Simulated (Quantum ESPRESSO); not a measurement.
Geometry relaxation of MoS$_{2}$ (part 3 of 4)

Continued. System: MoS$_{2}$ (3 atoms in the cell). Method: Kohn-Sham DFT of a periodic cell, PW86PBE, GBRV 1.5 PBE, no spin polarisation (Quantum ESPRESSO 7.5); cutoff 612.26 eV, 6×7×3 k-mesh, cold smearing of 0.136 eV. The structure derives from a Materials Project entry.

Geometry of the input (Å; fractional positions):
```
3.3832  -0.0078  0.0900
-1.6983  2.7569  0.1509
0.1761  0.4426  6.3892
Mo 0.7839  0.7964  0.5381
S  0.4242  0.7633  0.2522
S  0.7919  0.4403  0.7097
```

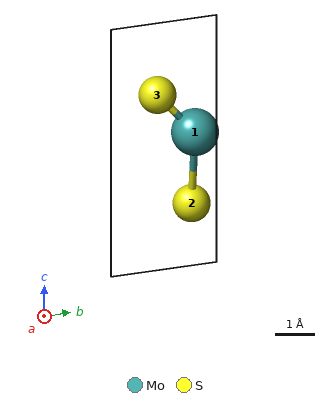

*The structure as given in the input (ball-and-stick view of the cell of the calculation, along the a axis; atoms are numbered from 1 in the order of the input). An atom can appear more than once, as a periodic image.*

## The program's output, continued
```
     iteration #  5     ecut=    45.00 Ry     beta= 0.50
     Davidson diagonalization with overlap
     ethr =  8.65E-13,  avg # of iterations =  2.0

     total energy              =    -187.85556009 Ry
     estimated scf accuracy    <          6.6E-11 Ry

     iteration #  6     ecut=    45.00 Ry     beta= 0.50
     Davidson diagonalization with overlap
     ethr =  2.54E-13,  avg # of iterations =  2.0

     total energy              =    -187.85556009 Ry
     estimated scf accuracy    <          9.1E-12 Ry

     iteration #  7     ecut=    45.00 Ry     beta= 0.50
     Davidson diagonalization with overlap
     ethr =  1.00E-13,  avg # of iterations =  1.2

     End of self-consistent calculation

          k = 0.0816 0.1338 0.0768 (  2046 PWs)   bands (ev):

   -52.1913 -26.2218 -26.1817 -26.1185  -4.6976  -3.3820   3.5599   5.7923
     6.4443   6.5968   6.9125   8.2145   9.0564  11.1010  11.3089  11.5557
    11.9361  15.6238  17.8494  18.5737

          k = 0.0911 0.1591-0.2784 (  2044 PWs)   bands (ev):

   -52.1913 -26.2218 -26.1817 -26.1185  -4.5455  -3.6219   4.2743   5.7807
     6.0568   6.4522   6.8239   7.6231   9.2679  11.1686  11.3545  11.7605
    11.8378  15.8787  18.2708  18.7845

          k = 0.0864 0.1464-0.1008 (  2044 PWs)   bands (ev):

   -52.1913 -26.2218 -26.1817 -26.1185  -4.6657  -3.4350   3.7108   5.7562
     6.4222   6.5154   6.8935   8.1257   9.0447  11.1484  11.3093  11.6060
    11.9385  15.7174  18.0305  18.6126

          k = 0.0824 0.3103 0.0645 (  2035 PWs)   bands (ev):

   -52.1802 -26.2512 -26.1991 -26.1925  -4.1013  -3.1255   3.9303   5.2346
     5.6579   6.0800   6.7868   8.0573   8.4789  10.7098  11.0979  11.6824
    12.6871  16.6789  17.9269  18.1330

          k = 0.0919 0.3356-0.2906 (  2041 PWs)   bands (ev):

   -52.1803 -26.2512 -26.1992 -26.1925  -3.9615  -3.3210   4.3966   5.3087
     5.5316   5.8955   6.8055   7.5386   8.4334  10.9347  11.2371  11.6774
    12.5356  17.1477  17.8591  18.3209

          k = 0.0871 0.3229-0.1131 (  2035 PWs)   bands (ev):

   -52.1802 -26.2512 -26.1991 -26.1925  -4.0503  -3.1984   4.1598   5.1210
     5.6455   6.0158   6.7622   8.0346   8.3159  10.8047  11.1854  11.7050
    12.7087  16.8087  17.6883  18.3727

          k = 0.0831 0.4868 0.0523 (  2017 PWs)   bands (ev):

   -52.1696 -26.3442 -26.2351 -26.1775  -3.4150  -2.8622   3.7041   4.6069
     5.1525   5.6799   7.0413   7.6750   8.3177  10.8102  11.2134  12.4231
    12.9138  15.7924  16.8930  17.2806

          k = 0.0926 0.5121-0.3029 (  2018 PWs)   bands (ev):

   -52.1696 -26.3442 -26.2351 -26.1776  -3.3130  -2.9880   3.8558   4.5057
     5.4137   5.5887   7.0918   7.1721   8.4196  10.9634  11.4269  12.0949
    12.7606  16.2903  16.7663  17.4054

          k = 0.0878 0.4994-0.1253 (  2017 PWs)   bands (ev):

   -52.1696 -26.3442 -26.2351 -26.1775  -3.3811  -2.9032   3.7997   4.5822
     5.1147   5.6367   6.9842   7.6383   8.3372  10.9168  11.3686  12.2730
    13.0529  15.4950  17.1552  17.3699

          k = 0.0787-0.5722 0.1258 (  2021 PWs)   bands (ev):

   -52.1674 -26.3641 -26.2431 -26.1731  -3.2334  -2.8262   3.6709   4.3818
     5.0316   5.5888   7.0586   7.5755   8.5089  10.8996  11.4379  12.4680
    12.9710  15.0559  17.0893  17.2134

          k = 0.0882-0.5469-0.2294 (  2015 PWs)   bands (ev):

   -52.1674 -26.3641 -26.2431 -26.1731  -3.1600  -2.9151   3.7421   4.3024
     5.3304   5.5193   7.0324   7.2136   8.6354  10.9359  11.4871  12.3124
    12.6715  15.8865  16.6230  17.2620

          k = 0.0835-0.5596-0.0518 (  2020 PWs)   bands (ev):

   -52.1674 -26.3641 -26.2431 -26.1731  -3.2493  -2.8074   3.6346   4.4001
     5.0598   5.5936   7.0113   7.6117   8.5080  10.8852  11.3540  12.6436
    12.9013  15.2366  16.8927  17.2828

          k = 0.0794-0.3957 0.1135 (  2035 PWs)   bands (ev):

   -52.1753 -26.2939 -26.2132 -26.1890  -3.7533  -3.0647   4.0475   4.9873
     5.2922   5.8289   6.8939   7.8370   8.1979  10.7793  11.2401  11.9309
    12.9178  16.4503  17.2328  17.9166

          k = 0.0889-0.3704-0.2416 (  2030 PWs)   bands (ev):

   -52.1753 -26.2939 -26.2132 -26.1890  -3.6660  -3.1789   4.1802   4.9870
     5.5284   5.6960   6.9459   7.3515   8.2724  10.8925  11.4279  11.7103
    12.7154  16.7978  17.5188  17.9538

          k = 0.0842-0.3831-0.0641 (  2025 PWs)   bands (ev):

   -52.1753 -26.2939 -26.2132 -26.1890  -3.7978  -3.0050   3.8934   5.1204
     5.2348   5.8693   6.9100   7.9018   8.2697  10.7002  11.0899  12.0712
    12.8450  16.5403  17.3045  17.6184

          k = 0.0802-0.2192 0.1013 (  2046 PWs)   bands (ev):

   -52.1874 -26.2137 -26.2044 -26.1475  -4.4572  -3.3473   3.9087   5.4874
     6.2078   6.4909   6.5358   8.1730   8.8098  10.9346  11.2201  11.5433
    12.2543  16.4001  18.0602  18.4705

          k = 0.0897-0.1939-0.2539 (  2044 PWs)   bands (ev):

   -52.1874 -26.2138 -26.2044 -26.1475  -4.3382  -3.5245   4.4437   5.5631
     5.8130   6.4140   6.5477   7.6627   8.9509  11.0514  11.1690  11.7033
    12.1617  16.6249  18.2337  18.6507

          k = 0.0849-0.2066-0.0763 (  2037 PWs)   bands (ev):

   -52.1874 -26.2137 -26.2044 -26.1475  -4.4894  -3.2962   3.7563   5.5222
     6.2829   6.5088   6.5540   8.2394   8.8597  10.8983  11.2829  11.4358
    12.2160  16.3128  17.9739  18.6261

          k = 0.0809-0.0427 0.0890 (  2046 PWs)   bands (ev):

   -52.1945 -26.2281 -26.1695 -26.0895  -4.8409  -3.4724   3.4587   5.8494
     6.5586   6.8694   7.2585   8.0017   9.2133  11.2467  11.4018  11.6880
    11.8404  15.0230  17.7990  18.0562

          k = 0.0904-0.0174-0.2661 (  2044 PWs)   bands (ev):

   -52.1945 -26.2282 -26.1694 -26.0895  -4.6982  -3.7032   4.1305   5.8621
     6.2874   6.5639   7.2364   7.3775   9.5610  11.2345  11.5063  11.7113
    11.8256  15.2007  17.8075  18.9115

          k = 0.0857-0.0301-0.0886 (  2040 PWs)   bands (ev):

   -52.1945 -26.2281 -26.1695 -26.0895  -4.8417  -3.4710   3.4549   5.8485
     6.5619   6.8626   7.2725   7.9997   9.2115  11.2444  11.4176  11.6856
    11.8245  15.0238  17.8014  18.0639

          k = 0.2489 0.2375 0.0650 (  2044 PWs)   bands (ev):

   -52.1806 -26.2990 -26.1986 -26.1478  -4.0206  -3.1396   3.9149   4.9750
     5.3859   6.2908   7.1893   7.8760   8.2810  10.7317  11.1954  11.8276
    12.8961  16.7766  17.2658  17.8653

          k = 0.2584 0.2628-0.2902 (  2048 PWs)   bands (ev):

   -52.1806 -26.2990 -26.1986 -26.1478  -3.8831  -3.3252   4.2656   5.0548
     5.3408   6.1387   7.1960   7.4040   8.2417  11.0564  11.3254  11.6379
    12.7546  16.9791  17.5789  18.0569

          k = 0.2537 0.2501-0.1126 (  2036 PWs)   bands (ev):

   -52.1805 -26.2990 -26.1986 -26.1478  -3.9751  -3.2017   4.0955   4.8664
     5.3759   6.2467   7.1658   7.8888   8.1566  10.9133  11.2291  11.7762
    12.8987  16.6089  17.2986  18.1542

          k = 0.2496 0.4140 0.0527 (  2030 PWs)   bands (ev):

   -52.1718 -26.3413 -26.2180 -26.1807  -3.4564  -2.9161   3.8974   4.4743
     5.1929   6.0256   6.5559   7.6703   8.2285  10.7627  11.3352  12.0005
    13.2227  16.2472  17.6122  18.0251

          k = 0.2591 0.4393-0.3024 (  2034 PWs)   bands (ev):

   -52.1718 -26.3413 -26.2180 -26.1807  -3.3486  -3.0478   4.0743   4.4222
     5.4842   5.7626   6.5779   7.3017   8.2231  11.1475  11.3887  11.7321
    13.0397  16.9421  17.4290  17.9544

          k = 0.2544 0.4266-0.1248 (  2021 PWs)   bands (ev):

   -52.1717 -26.3413 -26.2180 -26.1807  -3.4213  -2.9580   4.0290   4.5004
     5.1062   5.8578   6.4636   7.8486   8.1571  11.0904  11.3226  11.8542
    13.3775  15.8852  17.4126  18.2614

          k = 0.2504 0.5904 0.0405 (  2018 PWs)   bands (ev):

   -52.1672 -26.3318 -26.2866 -26.1713  -3.1209  -2.7890   3.9394   4.2151
     5.1573   5.6811   6.1087   7.3336   8.7105  10.4857  11.9447  12.1623
    13.2384  15.6538  16.5864  18.4923

          k = 0.2599 0.6158-0.3147 (  2031 PWs)   bands (ev):

   -52.1672 -26.3318 -26.2866 -26.1714  -3.0367  -2.8875   3.8895   4.3161
     5.3991   5.8535   5.9865   6.8302   8.7634  10.5088  11.8003  12.2550
    12.9964  16.3747  17.3533  17.7610

          k = 0.2551 0.6031-0.1371 (  2031 PWs)   bands (ev):

   -52.1672 -26.3318 -26.2866 -26.1713  -3.1216  -2.7875   3.9498   4.2580
     5.1556   5.5726   6.0396   7.4488   8.7263  10.5050  11.9799  12.1952
    13.3130  15.5552  16.2950  18.6912

          k = 0.2460-0.4685 0.1140 (  2027 PWs)   bands (ev):

   -52.1702 -26.3432 -26.2367 -26.1774  -3.3195  -2.8970   4.0462   4.3107
     5.1602   5.9443   6.1735   7.6794   8.3044  10.9275  11.4659  12.0146
    13.3389  15.8803  16.9610  18.4235

          k = 0.2555-0.4432-0.2412 (  2024 PWs)   bands (ev):

   -52.1702 -26.3431 -26.2367 -26.1774  -3.2285  -3.0061   4.1379   4.2377
     5.5418   5.7919   6.2690   7.1553   8.3514  11.0191  11.5724  11.8116
    13.0383  16.7418  17.4876  17.8848

          k = 0.2507-0.4559-0.0636 (  2023 PWs)   bands (ev):

   -52.1702 -26.3431 -26.2367 -26.1774  -3.3469  -2.8633   3.9586   4.2991
     5.1473   6.0303   6.2786   7.6627   8.3275  10.7799  11.4119  12.1096
    13.2730  15.7593  17.3326  18.3232

          k = 0.2467-0.2920 0.1017 (  2043 PWs)   bands (ev):

   -52.1787 -26.3146 -26.1947 -26.1576  -3.8637  -3.1309   4.0252   4.8809
     5.2137   6.1213   7.1290   7.8871   8.1694  10.8417  11.2191  11.8091
    13.0638  16.4293  17.4535  18.2075

          k = 0.2562-0.2667-0.2534 (  2039 PWs)   bands (ev):

   -52.1786 -26.3146 -26.1947 -26.1576  -3.7459  -3.2848   4.2231   4.9625
     5.3983   5.9083   7.1467   7.3957   8.1831  11.0393  11.3538  11.5819
    12.9108  17.1243  17.4034  18.3003

          k = 0.2515-0.2794-0.0759 (  2034 PWs)   bands (ev):

   -52.1786 -26.3146 -26.1947 -26.1576  -3.8896  -3.0956   3.9400   4.8936
     5.2130   6.1624   7.1747   7.8854   8.2458  10.7382  11.2195  11.8198
    13.0357  16.4762  17.2958  18.0226

          k = 0.2474-0.1155 0.0895 (  2043 PWs)   bands (ev):

   -52.1861 -26.2562 -26.2097 -26.1207  -4.3158  -3.2902   3.9340   5.0793
     5.8323   6.5978   7.0050   7.9868   8.5168  10.8572  11.2630  11.8400
    12.3329  16.7259  17.4843  18.3514

          k = 0.2570-0.0902-0.2657 (  2049 PWs)   bands (ev):

   -52.1861 -26.2562 -26.2097 -26.1208  -4.1753  -3.4911   4.4756   5.2847
     5.4189   6.5647   6.9904   7.3311   8.5921  11.2076  11.3973  11.4863
    12.3754  17.0835  17.6199  18.1879

          k = 0.2522-0.1029-0.0881 (  2037 PWs)   bands (ev):

   -52.1861 -26.2562 -26.2096 -26.1207  -4.3174  -3.2880   3.9247   5.0969
     5.8330   6.5949   6.9965   7.9759   8.5335  10.8517  11.2272  11.8495
    12.3590  16.7505  17.4754  18.3538

          k = 0.2482 0.0610 0.0772 (  2038 PWs)   bands (ev):

   -52.1869 -26.2443 -26.2114 -26.1214  -4.3809  -3.2904   3.8491   5.2119
     5.9989   6.5322   6.9068   8.0896   8.6136  10.8043  11.2125  11.7737
    12.3176  16.6998  17.8008  18.4341

          k = 0.2577 0.0863-0.2779 (  2045 PWs)   bands (ev):

   -52.1869 -26.2443 -26.2114 -26.1214  -4.2322  -3.5064   4.4769   5.2925
     5.5737   6.4347   6.9150   7.5356   8.6445  11.2238  11.3368  11.5168
    12.2672  16.9590  17.9314  18.4585

          k = 0.2529 0.0736-0.1004 (  2038 PWs)   bands (ev):

   -52.1869 -26.2443 -26.2114 -26.1214  -4.3532  -3.3322   3.9790   5.1606
     5.9430   6.5216   6.9027   8.0608   8.5433  10.9423  11.2138  11.7233
    12.3283  16.7398  17.8284  18.3534

          k = 0.4162 0.3412 0.0532 (  2042 PWs)   bands (ev):

   -52.1729 -26.3846 -26.1819 -26.1663  -3.4000  -2.9689   3.5152   4.5320
     4.9618   6.0191   7.4059   7.6465   8.2520  10.7643  11.3506  12.6406
    13.0139  14.9290  17.2299  17.4281

          k = 0.4257 0.3665-0.3020 (  2034 PWs)   bands (ev):

   -52.1729 -26.3846 -26.1819 -26.1663  -3.2986  -3.0893   3.6362   4.4051
     5.3066   5.9155   6.9255   7.6272   8.4017  10.8870  11.4182  12.3193
    12.9006  15.8545  16.8411  17.4084

          k = 0.4209 0.3538-0.1244 (  2030 PWs)   bands (ev):

   -52.1729 -26.3846 -26.1819 -26.1663  -3.3853  -2.9856   3.5455   4.5132
     4.9696   5.9720   7.4272   7.5717   8.3013  10.8565  11.3751  12.4906
    13.1794  14.8490  17.3172  17.5146

          k = 0.4169 0.5176 0.0409 (  2033 PWs)   bands (ev):

   -52.1704 -26.3554 -26.2291 -26.1766  -3.2358  -2.8888   4.0669   4.1398
     4.9869   6.1528   6.2381   7.3355   8.6263  10.4606  11.6861  12.2567
    13.2638  15.2359  17.4201  18.4099

          k = 0.4264 0.5430-0.3142 (  2041 PWs)   bands (ev):

   -52.1704 -26.3554 -26.2291 -26.1767  -3.1423  -2.9979   4.0665   4.1839
     5.3589   5.9900   6.2831   6.8287   8.7005  10.4832  11.8455  12.0994
    12.9800  16.2332  17.5169  18.0175

          k = 0.4217 0.5303-0.1366 (  2041 PWs)   bands (ev):

   -52.1704 -26.3554 -26.2291 -26.1766  -3.2421  -2.8815   4.0471   4.1582
     5.0767   6.0090   6.1857   7.3989   8.6696  10.4747  11.6279  12.3184
    13.3112  15.5482  16.8110  18.7044

          k = 0.4176 0.6941 0.0287 (  2035 PWs)   bands (ev):

   -52.1705 -26.3521 -26.2322 -26.1766  -3.2366  -2.8871   4.0657   4.2197
     5.0656   5.8913   6.2407   7.3300   8.6929  10.4286  11.7072  12.3267
    13.2805  15.5071  16.7796  18.9408

          k = 0.4272 0.7194-0.3265 (  2032 PWs)   bands (ev):

   -52.1705 -26.3521 -26.2322 -26.1766  -3.1328  -3.0076   4.0523   4.2799
     5.4112   5.9644   6.1418   6.7846   8.7331  10.4417  11.8862  12.1258
    12.9749  16.3450  17.5423  17.8359

          k = 0.4224 0.7068-0.1489 (  2047 PWs)   bands (ev):

   -52.1705 -26.3522 -26.2322 -26.1767  -3.2518  -2.8681   4.0875   4.1531
     4.9080   6.1185   6.2941   7.3718   8.6495  10.4185  11.6096  12.2377
    13.3810  15.0486  17.5961  18.5590

          k = 0.4133-0.3648 0.1022 (  2035 PWs)   bands (ev):

   -52.1731 -26.3851 -26.1823 -26.1651  -3.3934  -2.9711   3.5469   4.5167
     4.9251   6.0184   7.3765   7.5534   8.3474  10.8441  11.3604  12.5688
    13.1251  14.8062  17.3671  17.5183

          k = 0.4228-0.3395-0.2530 (  2033 PWs)   bands (ev):

   -52.1731 -26.3851 -26.1822 -26.1651  -3.2724  -3.1142   3.6891   4.3604
     5.3833   5.9123   6.8092   7.5320   8.4459  10.9060  11.4411  12.2763
    12.9064  16.0459  16.9614  17.6289

          k = 0.4180-0.3522-0.0754 (  2037 PWs)   bands (ev):

   -52.1731 -26.3851 -26.1823 -26.1651  -3.4051  -2.9565   3.5211   4.5342
     4.8727   6.0458   7.4175   7.6801   8.2853  10.7856  11.3429  12.5838
    13.0740  14.6837  17.3196  17.3651

          k = 0.4140-0.1883 0.0899 (  2036 PWs)   bands (ev):

   -52.1762 -26.3583 -26.1885 -26.1520  -3.6209  -3.0478   3.7113   4.7252
     4.9842   6.1369   7.3772   7.6823   8.2649  10.8004  11.1279  12.6031
    12.8497  15.2887  17.1249  17.5040

          k = 0.4235-0.1630-0.2652 (  2041 PWs)   bands (ev):

   -52.1762 -26.3583 -26.1885 -26.1520  -3.4868  -3.2130   3.8884   4.6079
     5.4185   6.0514   6.8529   7.4413   8.3984  10.7969  11.4490  12.1562
    12.8261  16.4901  16.8342  18.1415

          k = 0.4187-0.1757-0.0877 (  2041 PWs)   bands (ev):

   -52.1762 -26.3583 -26.1885 -26.1520  -3.6193  -3.0506   3.7151   4.7494
     5.0011   6.1280   7.3305   7.6060   8.3125  10.7926  11.1122  12.6685
    12.8590  15.4648  17.2075  17.4733

          k = 0.4147-0.0118 0.0777 (  2031 PWs)   bands (ev):

   -52.1776 -26.3158 -26.1915 -26.1775  -3.7361  -3.0680   4.0504   4.9263
     5.0989   6.1334   6.5354   7.8602   8.3502  10.7745  10.8696  12.1038
    13.0623  16.5715  17.5260  18.6113

          k = 0.4242 0.0135-0.2775 (  2039 PWs)   bands (ev):

   -52.1776 -26.3158 -26.1916 -26.1775  -3.5998  -3.2399   4.3174   4.8450
     5.5334   5.7151   6.5410   7.3643   8.3774  10.8758  11.4050  11.7078
    12.8039  17.2401  17.7151  18.5781

          k = 0.4195 0.0008-0.0999 (  2033 PWs)   bands (ev):

   -52.1776 -26.3158 -26.1915 -26.1775  -3.7163  -3.0937   4.1185   4.9164
     5.1091   6.0757   6.4961   7.8535   8.3247  10.8399  10.9293  12.0719
    13.0429  16.6384  17.4360  18.8075

          k = 0.4155 0.1647 0.0654 (  2048 PWs)   bands (ev):

   -52.1761 -26.3528 -26.1883 -26.1583  -3.6329  -3.0402   3.7338   4.8069
     5.0196   6.1197   7.2180   7.6092   8.3098  10.7785  11.0208  12.6924
    12.8430  15.8311  17.2035  17.5035

          k = 0.4250 0.1900-0.2897 (  2050 PWs)   bands (ev):

   -52.1761 -26.3528 -26.1884 -26.1583  -3.5102  -3.1910   3.9041   4.6451
     5.3690   6.0052   6.9906   7.3785   8.3850  10.8063  11.4158  12.2024
    12.7254  16.3058  17.0392  17.9506

          k = 0.4202 0.1773-0.1121 (  2032 PWs)   bands (ev):

   -52.1761 -26.3527 -26.1883 -26.1583  -3.6052  -3.0735   3.7950   4.7028
     5.0511   6.1028   7.2559   7.6330   8.2699  10.7795  11.2101  12.4746
    12.8723  15.4797  17.2049  17.7431

     the Fermi energy is    10.0714 ev

!    total energy              =    -187.85556009 Ry
     estimated scf accuracy    <          2.4E-13 Ry
     smearing contrib. (-TS)   =       0.00000001 Ry
     internal energy E=F+TS    =    -187.85556010 Ry

     The total energy is F=E-TS. E is the sum of the following terms:
     one-electron contribution =     -96.82386274 Ry
     hartree contribution      =      58.19786011 Ry
     xc contribution           =     -36.34468629 Ry
     ewald contribution        =    -112.88487119 Ry

     convergence has been achieved in   7 iterations

     Forces acting on atoms (cartesian axes, Ry/au):

     atom    1 type  1   force =    -0.00016768   -0.00006131   -0.00020623
     atom    2 type  2   force =     0.00018718   -0.00009133   -0.00017741
     atom    3 type  2   force =    -0.00001950    0.00015264    0.00038364

     Total force =     0.000566     Total SCF correction =     0.000001
     Energy error            =      6.6E-07 Ry
     Gradient error          =      3.8E-04 Ry/Bohr

     bfgs converged in  26 scf cycles and  25 bfgs steps
     (criteria: energy <  1.0E-05 Ry, force <  4.0E-04 Ry/Bohr)

     End of BFGS Geometry Optimization

     Final energy             =    -187.8555600910 Ry

     File ./tmp/pwscf.bfgs deleted, as requested
Begin final coordinates

ATOMIC_POSITIONS (crystal)
Mo               0.7756090325        0.8841833825        0.4999473148
S                0.1789264844        0.6397909612        0.2565481994
S                1.0454644831        0.4760256563        0.7435044957
End final coordinates

=------------------------------------------------------------------------------=
   JOB DONE.
=------------------------------------------------------------------------------=
```

The PW86PBE relaxation behind this (3 atoms in its input) took 7.7 min on one thread of AMD EPYC 9R45 (Zen 5). Command: `OMP_NUM_THREADS=1 pw.x -in pw.in > pw.out`. The host was shared with other jobs, which can slow a run.
